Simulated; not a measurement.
# Te2Pt: energy over volume and magnetic moment

Aim: map the energy of Te2Pt (P-3m1, No. 164; 3 atoms in the cell) over two coordinates, and find its wells, ridges and stiffness.

The COD entry's cell or inner coordinates are ideal or old and differ from later refinements, so a difference from it is no clean test against experiment.

Program: an electronic-structure code. Level of theory: DFT PBE, scalar-relativistic, plane waves, PAW. These are calculated values, not measurements.

31 further runs of the same task are left out: 31 set aside as unsound or not needed. Runs told in other sessions of the task aren't counted.

### Step 1. The structure to begin with

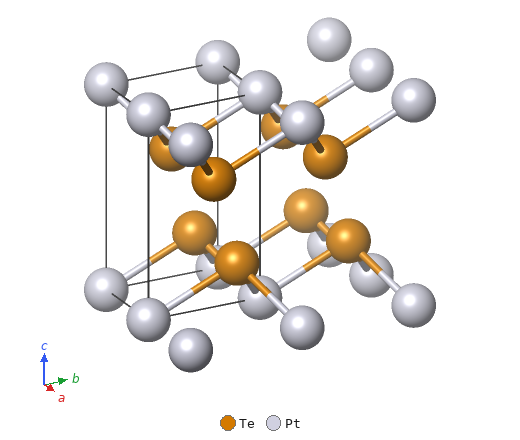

Start, viewed slightly off an axis; tellurium orange, platinum light grey. 2×2×1 cells are drawn. Atoms on the faces are drawn again on the opposite ones.

Structure file:

```cif
data_structure
_symmetry_space_group_name_H-M 'P-3m1'
_symmetry_Int_Tables_number 164
_cell_length_a 4.0886
_cell_length_b 4.0886
_cell_length_c 5.3885
_cell_angle_alpha 90.000
_cell_angle_beta 90.000
_cell_angle_gamma 120.000
_cell_volume 78.01
loop_
_atom_site_label
_atom_site_type_symbol
_atom_site_symmetry_multiplicity
_atom_site_Wyckoff_symbol
_atom_site_fract_x
_atom_site_fract_y
_atom_site_fract_z
_atom_site_occupancy
Te1 Te 2 d 0.33333 0.66667 0.25287 1
Pt1 Pt 1 a 0.00000 0.00000 0.00000 1
```

It is the result of an earlier relaxation at this level (volume 26.00 Å³/atom; gap on the mesh: none (metal)).

### Step 2. The zero of the map

input.yaml

```yaml
crystal:
  lattice:
    - [4.0885922681, 0.0, 0.0]
    - [-2.044296134, 3.5408247699, 0.0]
    - [0.0, 0.0, 5.3884626196]
  atoms:
    - { symbol: Te, position: [0.3333333333, 0.6666666667, 0.2528728645] }
    - { symbol: Te, position: [0.6666666667, 0.3333333333, 0.7471271355] }
    - { symbol: Pt, position: [0.0, 0.0, 0.0] }
basis:
  ecutwfc: 420
kpoints:
  mp_grid: { grid: [12, 12, 8] }
hamiltonian:
  xc: pbe
  pseudopotentials: { kind: paw, paw: { folder: soft_1 } }
scf:
  occupations: { method: gaussian, width: 0.15 }
output:
  forces: true
  stress: true
  eigenvalues: true
```

On the command line:

```
dft run input.yaml --threads 2 --pin off --max-ram 4096MiB --backend cpu --events-out ev --progress --plain --runs-dir out
```

What it wrote, cut to the lines that bear on the results:

```text
Warning: RAYON_NUM_THREADS=2 ignored (pool sized by the plan → 2); use --threads N
[...]
Pseudopotentials: kind: paw
Pseudopotential: Te, paw, valence charge 16, recommended cutoff 420 eV (normal), <dir>
Pseudopotential: Pt, paw, valence charge 18, recommended cutoff 420 eV (normal), <dir>
Functional definition: PBE
[...]
Crystal: 3 atoms, lattice volume = 78.009 Å³
Basis set: ecut = 420 eV, 1555 PW (Γ), exchange–correlation on 60×60×80 points (8 copies of the dense FFT grid, shifted against one another)
Bands: 30, of which v1, the nominal top of the filled ones, is band 25 counted from 1 (24 counted from 0)
Symmetry: 12 space group operations
Space group: P-3m1 (ITA 164), of the structure as read, at distance tolerance 4.3e-5 Å
k-points: 131 of 1152
[...]
SCF iter   1: F=—  HF=-26486.969423 eV  |F-HF|=—  |Δ(HF+E_count)|=         —  Δρ=7.63e-2  dr2=6.17e0  ethr=3.10e-3  ⟨swp⟩=7.2  Hψ=17877  notcnv=0
[...]
SCF iter   9: F=-26485.991118 eV  HF=-26485.991118 eV  |F-HF|=3.12e-9  |Δ(HF+E_count)|=   1.28e-8  Δρ=1.74e-6  dr2=4.13e-9  ethr=2.00e-10  ⟨swp⟩=5.0  Hψ=12942  notcnv=0
[...]
SCF converged after 9 iterations
Free energy (F): -26485.991118 eV
[...]
E sigma→0 (E₀):  -26485.984026 eV
Entropy (-TS):   -0.014184 eV (-4.728 meV/atom)
Fermi energy:    12.627783 eV
[...]
--- Forces (eV/Å), atoms counted from 1 ---
  atom   1  Te     0.00000000     0.00000000     0.00596470
  atom   2  Te     0.00000000     0.00000000    -0.00596470
  atom   3  Pt     0.00000000    -0.00000000     0.00000000
[...]
--- Stress (GPa, compression-positive) ---
        0.009416      -0.000000      -0.000000
       -0.000000       0.009416       0.000000
       -0.000000       0.000000       0.012724
  P = ⅓ Tr σ = 0.0105 GPa (0.105 kbar)
--- Band table (eV; the first three rows and the last of 131) ---
[...]
```

It took 17 s on 2 threads of Arm Neoverse N1, shared host; peak memory 0.49 GiB.

### Step 3. Variant: xc lda, hubbard.sites [{species: Pt, l: d, u_eff: 4.0}], hubbard.double_counting fll

Changes to input.yaml since step 2:

```diff
@@ -14,4 +14,5 @@
 hamiltonian:
-  xc: pbe
+  xc: lda
   pseudopotentials: { kind: paw, paw: { folder: soft_1 } }
+  hubbard: { sites: [{ species: Pt, l: d, u_eff: 4.0 }], double_counting: fll }
 scf:
@@ -20,3 +21,3 @@
   forces: true
+  eigenvalues: true
   stress: true
-  eigenvalues: true
```

On the command line:

```
dft run input.yaml --threads 2 --pin off --max-ram 4096MiB --backend cpu --events-out ev --progress --plain --runs-dir out
```

What it wrote, cut to the lines that bear on the results:

```text
Warning: <dir> the record states the generating functional pbe (its physics header spells it `PBE`), which answers neither for hamiltonian.xc's functional nor for the lda family's — results may be inconsistent (PPs are generated against a specific XC)
[...]
Warning: RAYON_NUM_THREADS=2 ignored (pool sized by the plan → 2); use --threads N
Te: projections on atomic orbitals take those of the free atom [Kr] 4d10 5s2 5p4, of charge +0.00 (hamiltonian.pseudopotentials.projection_atoms); the dataset's partial waves leave at most 7.8e-6 of an orbital's norm unspanned inside its sphere
Pt: projections on atomic orbitals take those of the free atom [Kr 4d10 4f14] 5s2 5p6 5d9 6s1, of charge +0.00 (hamiltonian.pseudopotentials.projection_atoms); the dataset's partial waves leave at most 9.1e-5 of an orbital's norm unspanned inside its sphere
[...]
[... 2 set-up lines as earlier in the session ...]
[...]
[... 2 set-up lines as earlier in the session ...]
k-points: 131 of 1152
[...]
SCF iter   1: F=—  HF=-25900.635954 eV  |F-HF|=—  |Δ(HF+E_count)|=         —  Δρ=4.95e-2  dr2=1.91e0  ethr=3.10e-3  ⟨swp⟩=7.3  Hψ=17852  notcnv=0
[...]
SCF iter   8: F=-25900.356495 eV  HF=-25900.356495 eV  |F-HF|=6.73e-10  |Δ(HF+E_count)|=   2.45e-8  Δρ=1.34e-6  dr2=1.06e-9  ethr=2.00e-10  ⟨swp⟩=4.4  Hψ=12561  notcnv=0
[...]
SCF converged after 8 iterations
Free energy (F): -25900.356495 eV
[...]
E sigma→0 (E₀):  -25900.348603 eV
Entropy (-TS):   -0.015784 eV (-5.261 meV/atom)
Fermi energy:    12.075573 eV
[...]
--- Forces (eV/Å), atoms counted from 1 ---
  atom   1  Te    -0.00000000    -0.00000000    -0.28037925
  atom   2  Te     0.00000000     0.00000000     0.28037925
  atom   3  Pt    -0.00000000     0.00000000     0.00000000
[...]
--- Stress (GPa, compression-positive) ---
       -5.829731       0.000000      -0.000000
       -0.000000      -5.829731       0.000000
       -0.000000       0.000000      -5.632382
  P = ⅓ Tr σ = -5.7639 GPa (-57.639 kbar)
--- Band table (eV; the first three rows and the last of 131) ---
[...]
Occupation matrices written to <dir>
```

Wall time 20 s (2 threads of Arm Neoverse N1, shared host); peak memory 0.65 GiB.

```csv
run,ending,energy change,pressure (GPa),gap (eV),force (eV/Å),cycles,time
step 2,converged,-,0.0,0.00,0.01,9,17 s
variant,converged,not comparable,-5.8,0.00,0.28,8,20 s
```

A change of functional puts the total energy on another scale; the pressure goes from 0.0 to -5.8 GPa and the largest force goes from 0.01 to 0.28 eV/Å. The Hubbard U and double counting of the Hubbard term changed too.

### Step 4. The grid

The energy is mapped over volume and a fixed ferromagnetic moment.

The axes are (1) volume per atom: 7 values from 19.50 to 32.50 Å³; (2) total spin moment of the cell, held fixed: 9 values from 0.000 to 0.500 μB.

Nothing else is relaxed (shape and fractional coordinates fixed). Points are written as (first, second).

Of the runs on the grid, 8 are shown in the steps below; the others differ only in the two coordinates.

### Step 5. Grid point (19.50 Å³, 0.000 μB)

Changes to input.yaml since step 2:

```diff
@@ -2,5 +2,5 @@
   lattice:
-    - [4.0885922681, 0.0, 0.0]
-    - [-2.044296134, 3.5408247699, 0.0]
-    - [0.0, 0.0, 5.3884626196]
+    - [3.7147212875, 0.0, 0.0]
+    - [-1.8573606437, 3.217043003, 0.0]
+    - [0.0, 0.0, 4.8957282819]
   atoms:
@@ -18,2 +18,3 @@
   occupations: { method: gaussian, width: 0.15 }
+  lower_state_search: "off"
 output:
```

On the command line:

```
dft run input.yaml --threads 2 --pin off --max-ram 4096MiB --backend cpu --events-out ev --progress --plain --runs-dir out
```

What it wrote, cut to the lines that bear on the results:

```text
Warning: RAYON_NUM_THREADS=2 ignored (pool sized by the plan → 2); use --threads N
[...]
[... 4 set-up lines as earlier in the session ...]
[...]
Crystal: 3 atoms, lattice volume = 58.506 Å³
Basis set: ecut = 420 eV, 1181 PW (Γ), exchange–correlation on 50×50×72 points (8 copies of the dense FFT grid, shifted against one another)
Bands: 30, of which v1, the nominal top of the filled ones, is band 25 counted from 1 (24 counted from 0)
[... 1 set-up line as earlier in the session ...]
Space group: P-3m1 (ITA 164), of the structure as read, at distance tolerance 3.9e-5 Å
k-points: 131 of 1152
[...]
SCF iter   1: F=—  HF=-26484.307382 eV  |F-HF|=—  |Δ(HF+E_count)|=         —  Δρ=7.89e-2  dr2=4.34e0  ethr=3.10e-3  ⟨swp⟩=7.4  Hψ=18344  notcnv=0
[...]
SCF iter   8: F=-26483.504189 eV  HF=-26483.504189 eV  |F-HF|=2.31e-8  |Δ(HF+E_count)|=   4.30e-7  Δρ=8.53e-6  dr2=6.67e-8  ethr=2.00e-10  ⟨swp⟩=7.2  Hψ=20812  notcnv=0
[...]
SCF converged after 8 iterations
Free energy (F): -26483.504189 eV
[...]
E sigma→0 (E₀):  -26483.497742 eV
Entropy (-TS):   -0.012892 eV (-4.297 meV/atom)
Fermi energy:    19.108582 eV
[...]
--- Forces (eV/Å), atoms counted from 1 ---
  atom   1  Te    -0.00000000     0.00000000     4.52487400
  atom   2  Te     0.00000000     0.00000000    -4.52487400
  atom   3  Pt     0.00000000     0.00000000     0.00000000
[...]
--- Stress (GPa, compression-positive) ---
       60.032684      -0.000000      -0.000000
       -0.000000      60.032684       0.000000
       -0.000000       0.000000      42.318664
  P = ⅓ Tr σ = 54.1280 GPa (541.280 kbar)
--- Band table (eV; the first three rows and the last of 131) ---
[...]
```

Run time: 11 s. Hardware: 2 threads of Arm Neoverse N1, shared host; peak memory 0.44 GiB.

### Step 6. The run at (28.17 Å³, 0.000 μB)

Changes to input.yaml since step 5:

```diff
@@ -2,5 +2,5 @@
   lattice:
-    - [3.7147212875, 0.0, 0.0]
-    - [-1.8573606437, 3.217043003, 0.0]
-    - [0.0, 0.0, 4.8957282819]
+    - [4.1991571964, 0.0, 0.0]
+    - [-2.0995785982, 3.6365768066, 0.0]
+    - [0.0, 0.0, 5.5341790286]
   atoms:
```

On the command line:

```
dft run input.yaml --threads 2 --pin off --max-ram 4096MiB --backend cpu --events-out ev --progress --plain --runs-dir out
```

What it wrote, cut to the lines that bear on the results:

```text
Warning: RAYON_NUM_THREADS=2 ignored (pool sized by the plan → 2); use --threads N
[...]
[... 4 set-up lines as earlier in the session ...]
[...]
Crystal: 3 atoms, lattice volume = 84.510 Å³
Basis set: ecut = 420 eV, 1633 PW (Γ), exchange–correlation on 60×60×80 points (8 copies of the dense FFT grid, shifted against one another)
Bands: 30, of which v1, the nominal top of the filled ones, is band 25 counted from 1 (24 counted from 0)
[... 1 set-up line as earlier in the session ...]
Space group: P-3m1 (ITA 164), of the structure as read, at distance tolerance 4.4e-5 Å
k-points: 131 of 1152
[...]
SCF iter   1: F=—  HF=-26486.871959 eV  |F-HF|=—  |Δ(HF+E_count)|=         —  Δρ=7.54e-2  dr2=6.78e0  ethr=3.10e-3  ⟨swp⟩=7.3  Hψ=17868  notcnv=0
[...]
SCF iter   9: F=-26485.858779 eV  HF=-26485.858779 eV  |F-HF|=1.15e-8  |Δ(HF+E_count)|=   1.33e-7  Δρ=3.28e-6  dr2=1.37e-8  ethr=2.00e-10  ⟨swp⟩=8.2  Hψ=18956  notcnv=0
[...]
SCF converged after 9 iterations
Free energy (F): -26485.858779 eV
[...]
E sigma→0 (E₀):  -26485.851269 eV
Entropy (-TS):   -0.015021 eV (-5.007 meV/atom)
Fermi energy:    11.130888 eV
[...]
--- Forces (eV/Å), atoms counted from 1 ---
  atom   1  Te    -0.00000000    -0.00000000    -0.64167057
  atom   2  Te     0.00000000     0.00000000     0.64167057
  atom   3  Pt    -0.00000000     0.00000000     0.00000000
[...]
--- Stress (GPa, compression-positive) ---
       -6.658618      -0.000000      -0.000000
        0.000000      -6.658618      -0.000000
       -0.000000      -0.000000      -4.751020
  P = ⅓ Tr σ = -6.0228 GPa (-60.228 kbar)
--- Band table (eV; the first three rows and the last of 131) ---
[...]
```

Run time: 18 s. Hardware: 2 threads of Arm Neoverse N1, shared host; peak memory 0.5 GiB.

### Step 7. Grid point (23.84 Å³, 0.125 μB)

input.yaml

```yaml
crystal:
  lattice:
    - [3.9717110281, 0.0, 0.0]
    - [-1.985855514, 3.4396026469, 0.0]
    - [0.0, 0.0, 5.2344217783]
  atoms:
    - { symbol: Te, position: [0.3333333333, 0.6666666667, 0.2528728645] }
    - { symbol: Te, position: [0.6666666667, 0.3333333333, 0.7471271355] }
    - { symbol: Pt, position: [0.0, 0.0, 0.0], spin: 0.125 }
basis:
  ecutwfc: 420
kpoints:
  mp_grid: { grid: [12, 12, 8] }
hamiltonian:
  xc: pbe
  pseudopotentials: { kind: paw, paw: { folder: soft_1 } }
scf:
  occupations: { method: gaussian, width: 0.15 }
  lower_state_search: "off"
output:
  forces: true
  stress: true
  eigenvalues: true
  populations: true
magnetization:
  spin_polarized: true
  initial_magnetization: 0.125
  spin_locking: { lock_magnetization: hard }
```

On the command line:

```
dft run input.yaml --threads 2 --pin off --max-ram 4096MiB --backend cpu --events-out ev --progress --plain --runs-dir out
```

What it wrote, cut to the lines that bear on the results:

```text
[...]
SCF converged after 9 iterations
Stability checked in part: among states of this total moment the steps that led to this state did not find it unstable. No probe was made; neither looks for a lower state of another moment (fixed_total_moment; see scf.lower_state_search)
Magnetization: 0.1250 μB (25.0625 up, 24.9375 down)
Absolute magnetization: 0.1251 μB (∫|ρ↑−ρ↓|, with the PAW one-centre terms)
Spin contamination: 0.0000 ħ² per cell (⟨S²⟩ above its minimum at these occupations)
Per-site moments (μB) at R_I (Å): [(0.019617672784296037, 1.0921668195152807), (0.019617672784296148, 1.0921668195152807), (0.04056603796321913, 1.0921668195152807)]
Free energy (F): -26485.799510 eV
[...]
E sigma→0 (E₀):  -26485.792453 eV
Entropy (-TS):   -0.014113 eV (-4.704 meV/atom)
Fermi energy:    14.385139 (↑ 14.470589, ↓ 14.299690) eV
[...]
--- Forces (eV/Å), atoms counted from 1 ---
  atom   1  Te    -0.00000000    -0.00000000     0.97081609
  atom   2  Te     0.00000000     0.00000000    -0.97081609
  atom   3  Pt     0.00000000     0.00000000     0.00000000
[...]
--- Stress (GPa, compression-positive) ---
       11.077253      -0.000000      -0.000000
       -0.000000      11.077253      -0.000000
        0.000000      -0.000000       7.869394
  P = ⅓ Tr σ = 10.0080 GPa (100.080 kbar)
--- Band table (eV; the first three rows and the last of 262) ---
[...]
--- Löwdin populations: 3 sites ---
  site symbol       q [e]    m [muB]
     0     Te     15.9667     0.0425
     1     Te     15.9667     0.0425
     2     Pt     17.7918     0.0362
  spilling = 0.005495 (of n_electrons = 50.000000)
```

It took 32 s on 2 threads of Arm Neoverse N1, shared host; peak memory 0.6 GiB.

### Step 8. The run at (28.17 Å³, 0.250 μB)

input.yaml

```yaml
crystal:
  lattice:
    - [4.1991571964, 0.0, 0.0]
    - [-2.0995785982, 3.6365768066, 0.0]
    - [0.0, 0.0, 5.5341790286]
  atoms:
    - { symbol: Te, position: [0.3333333333, 0.6666666667, 0.2528728645] }
    - { symbol: Te, position: [0.6666666667, 0.3333333333, 0.7471271355] }
    - { symbol: Pt, position: [0.0, 0.0, 0.0], spin: 0.25 }
basis:
  ecutwfc: 420
kpoints:
  mp_grid: { grid: [12, 12, 8] }
hamiltonian:
  xc: pbe
  pseudopotentials: { kind: paw, paw: { folder: soft_1 } }
scf:
  occupations: { method: gaussian, width: 0.15 }
  lower_state_search: "off"
output:
  forces: true
  stress: true
  eigenvalues: true
  populations: true
magnetization:
  spin_polarized: true
  initial_magnetization: 0.25
  spin_locking: { lock_magnetization: hard }
```

On the command line:

```
dft run input.yaml --threads 2 --pin off --max-ram 4096MiB --backend cpu --events-out ev --progress --plain --runs-dir out
```

What it wrote, cut to the lines that bear on the results:

```text
Warning: output.stress: scf.convergence.dr2_threshold = 1e-7 eV (the SCF's general default) is looser than the 3e-10 eV advised for a printed stress (1e-10 eV for each atom of the cell: 3). What an SCF threshold leaves in a stress goes as its square root, and in the free energy as the [...]
Warning: RAYON_NUM_THREADS=2 ignored (pool sized by the plan → 2); use --threads N
[...]
[... 4 set-up lines as earlier in the session ...]
[...]
Crystal: 3 atoms, lattice volume = 84.510 Å³
Basis set: ecut = 420 eV, 1633 PW (Γ), exchange–correlation on 60×60×80 points (8 copies of the dense FFT grid, shifted against one another)
Bands: 31, of which v1, the nominal top of the filled ones, is band 25 counted from 1 (24 counted from 0)
[... 2 set-up lines as earlier in the session ...]
[...]
Absolute magnetization: 0.2502 μB (∫|ρ↑−ρ↓|, with the PAW one-centre terms)
Spin contamination: 0.0001 ħ² per cell (⟨S²⟩ above its minimum at these occupations)
Per-site moments (μB) at R_I (Å): [(0.04547961798522148, 1.1547114398226586), (0.04547961798522151, 1.1547114398226586), (0.07661994693917376, 1.1547114398226586)]
Free energy (F): -26485.839209 eV
[...]
E sigma→0 (E₀):  -26485.831894 eV
Entropy (-TS):   -0.014631 eV (-4.877 meV/atom)
Fermi energy:    11.088411 (↑ 11.251385, ↓ 10.925437) eV
[...]
--- Forces (eV/Å), atoms counted from 1 ---
  atom   1  Te    -0.00000000    -0.00000000    -0.62363372
  atom   2  Te     0.00000000     0.00000000     0.62363372
  atom   3  Pt    -0.00000000     0.00000000     0.00000000
[...]
--- Stress (GPa, compression-positive) ---
       -6.620681      -0.000000      -0.000000
       -0.000000      -6.620681      -0.000000
       -0.000000      -0.000000      -4.735588
  P = ⅓ Tr σ = -5.9923 GPa (-59.923 kbar)
--- Band table (eV; the first three rows and the last of 262) ---
[...]
--- Löwdin populations: 3 sites ---
  site symbol       q [e]    m [muB]
     0     Te     15.9940     0.0881
     1     Te     15.9940     0.0881
     2     Pt     17.7855     0.0685
  spilling = 0.004529 (of n_electrons = 50.000000)
```

It took 47 s on 2 threads of Arm Neoverse N1, shared host; peak memory 0.66 GiB.

### Step 9. The run at (32.50 Å³, 0.125 μB)

input.yaml

```yaml
crystal:
  lattice:
    - [4.4043192034, 0.0, 0.0]
    - [-2.2021596017, 3.8142523165, 0.0]
    - [0.0, 0.0, 5.8045674002]
  atoms:
    - { symbol: Te, position: [0.3333333333, 0.6666666667, 0.2528728645] }
    - { symbol: Te, position: [0.6666666667, 0.3333333333, 0.7471271355] }
    - { symbol: Pt, position: [0.0, 0.0, 0.0], spin: 0.125 }
basis:
  ecutwfc: 420
kpoints:
  mp_grid: { grid: [12, 12, 8] }
hamiltonian:
  xc: pbe
  pseudopotentials: { kind: paw, paw: { folder: soft_1 } }
scf:
  occupations: { method: gaussian, width: 0.15 }
  lower_state_search: "off"
output:
  forces: true
  stress: true
  eigenvalues: true
  populations: true
magnetization:
  spin_polarized: true
  initial_magnetization: 0.125
  spin_locking: { lock_magnetization: hard }
```

On the command line:

```
dft run input.yaml --threads 2 --pin off --max-ram 4096MiB --backend cpu --events-out ev --progress --plain --runs-dir out
```

What it wrote, cut to the lines that bear on the results:

```text
[...]
SCF converged after 10 iterations
Stability checked in part: among states of this total moment the steps that led to this state did not find it unstable. No probe was made; neither looks for a lower state of another moment (fixed_total_moment; see scf.lower_state_search)
Magnetization: 0.1250 μB (25.0625 up, 24.9375 down)
Absolute magnetization: 0.1252 μB (∫|ρ↑−ρ↓|, with the PAW one-centre terms)
Spin contamination: 0.0000 ħ² per cell (⟨S²⟩ above its minimum at these occupations)
Per-site moments (μB) at R_I (Å): [(0.02478360901467832, 1.2111282171383981), (0.0247836090146782, 1.2111282171383981), (0.038478763675430586, 1.2111282171383981)]
Free energy (F): -26485.096687 eV
[...]
E sigma→0 (E₀):  -26485.088211 eV
Entropy (-TS):   -0.016953 eV (-5.651 meV/atom)
Fermi energy:    8.727494 (↑ 8.793700, ↓ 8.661287) eV
[...]
--- Forces (eV/Å), atoms counted from 1 ---
  atom   1  Te    -0.00000000    -0.00000000    -1.37180428
  atom   2  Te     0.00000000     0.00000000     1.37180428
  atom   3  Pt     0.00000000    -0.00000000     0.00000000
[...]
--- Stress (GPa, compression-positive) ---
      -12.809920      -0.000000      -0.000000
       -0.000000     -12.809920      -0.000000
       -0.000000      -0.000000      -9.219962
  P = ⅓ Tr σ = -11.6133 GPa (-116.133 kbar)
--- Band table (eV; the first three rows and the last of 262) ---
[...]
--- Löwdin populations: 3 sites ---
  site symbol       q [e]    m [muB]
     0     Te     16.0136     0.0443
     1     Te     16.0136     0.0443
     2     Pt     17.7840     0.0347
  spilling = 0.003778 (of n_electrons = 50.000000)
```

Wall time 50 s (2 threads of Arm Neoverse N1, shared host); peak memory 0.71 GiB.

(Part 1 of 2 ends here.)
